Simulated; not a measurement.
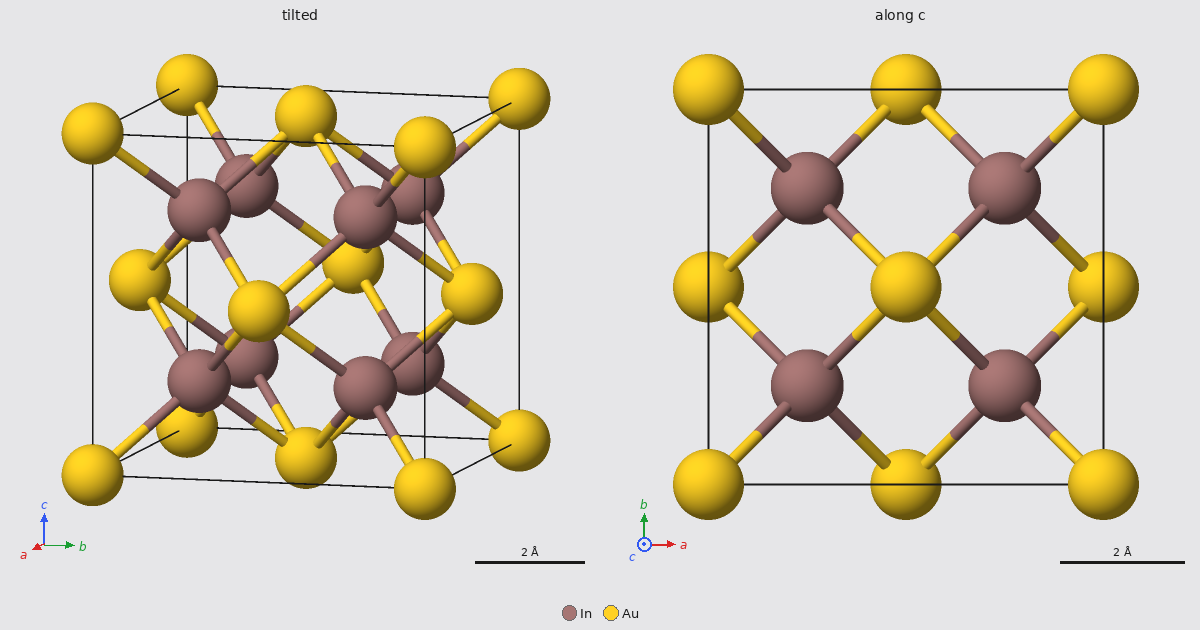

Shown here is a ball-and-stick view of the crystal, taken slightly off an axis and along the c axis. The conventional unit cell is outlined; an atom on or near a face, edge or corner is repeated at each equivalent position.

In₂Au, space group Fm-3m (No. 225), a = 6.38 Å, b = 6.38 Å, c = 6.38 Å, α = 90.00°, β = 90.00°, γ = 90.00°.

Computational set-up: DFT PBE, scalar-relativistic, plane waves, PAW, plane-wave cutoff 420 eV, k-points about 0.14 Å⁻¹ apart, Gaussian smearing of 0.1 eV, no spin polarisation.

Classify it as metallic or gapped, with the value.

Answer. No gap: in this calculation bands cross the Fermi level.

What pressure does the calculation give for this cell?

Answer. The computed pressure is 11.2 GPa (compressed: it would expand).

Origin of the cell: a structure as deposited in the Crystallography Open Database. The cell was then strained or its atoms displaced on purpose. It was the input of a calculation with the program.

At this level of theory the run's own cell isn't at rest (compressed, at 11 GPa), so its distances can differ from those at equilibrium, the more so the softer the solid.

The PBE single point behind this (3 atoms in its input) needed 11 s of wall time on one thread (processor not recorded). Launch command: `dft run input.yaml --threads 1 --pin off --max-ram 1331MiB --backend cpu --events-out ev --progress --plain --runs-dir out`. The program was a development build.
